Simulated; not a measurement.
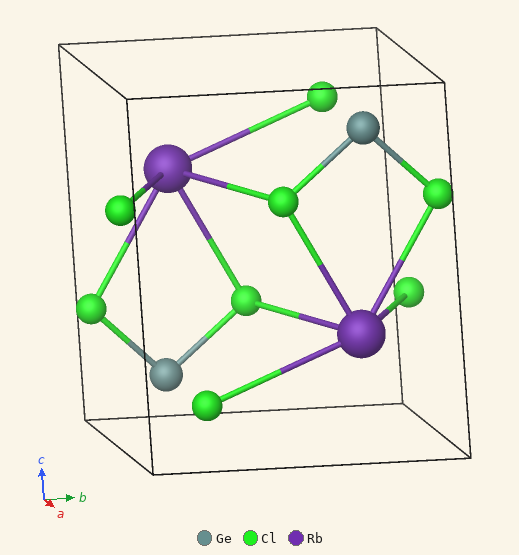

An orthographic ball-and-stick view of the structure, slightly off an axis. The conventional unit cell is outlined; an atom on or near a face, edge or corner is repeated at each equivalent position. Cell: a = 5.78 Å, b = 6.91 Å, c = 7.96 Å, α = 90.00°, β = 106.34°, γ = 90.00°.

Shown is a structure as deposited in the Crystallography Open Database, scaled to 98.8 % of the listed volume, as it stood before any relaxation. An electronic-structure calculation with the program was run on it.

> Describe the arrangement of the atoms.

It has the composition RbGeCl$_{3}$. Its lattice is primitive monoclinic, its space group P2_1/m (No. 11). It has 10 atoms to the cell (2 Rb, 2 Ge, 6 Cl). Ge is coordinated by three Cl in a trigonal pyramidal arrangement at about 2.3 Å. Around each Cl lie three Rb and one Ge (about 3.4 to 3.7 Å to Rb, 2.3 Å to Ge). Each Rb has nine Cl at about 3.4 to 3.7 Å. With all bonds counted the structure is a three-dimensional framework. Leaving out the bonds to Rb, what remains is separate GeCl3 groups.

All computed values are from DFT, PAW plane waves, PBE. Settings: wavefunction cutoff 420 eV, k-points about 0.23 Å⁻¹ apart, Fermi-Dirac smearing of 0.1 eV, no spin polarisation.

> Is the electronic structure metallic or gapped?

An insulator at this level, with a gap of 3.83 eV on the k-mesh.

> What are the atomic charges by Bader's partition?

Rb +0.87 e; Ge +1.06 e; Cl -0.64 e.

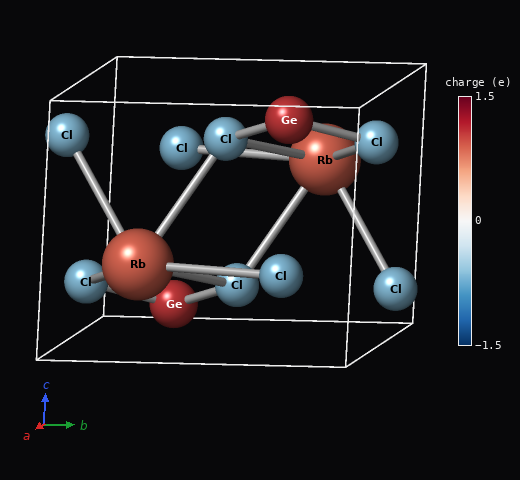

The atoms coloured by those charges. The run's cell of 10 atoms is drawn, so axes and origin can differ from the first picture.

> Is the structure in equilibrium?

No. The largest force is 0.53 eV/Å, on Ge. The pressure is 2.0 GPa, so the cell would expand.

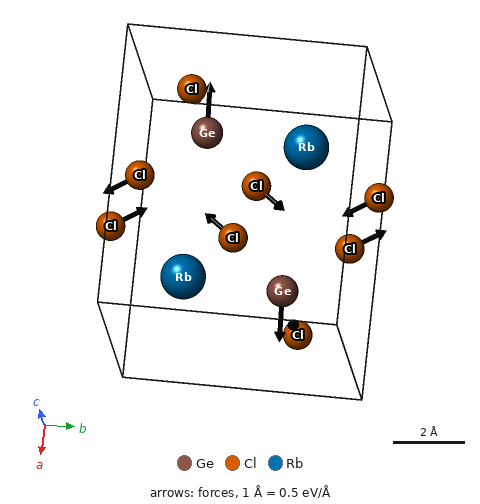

The forces as arrows. The run's cell of 10 atoms is drawn, so axes and origin can differ from the first picture.

Run time: the run behind this (10 atoms in its input) took 3.7 min on one thread (processor not recorded). The program was a development build.
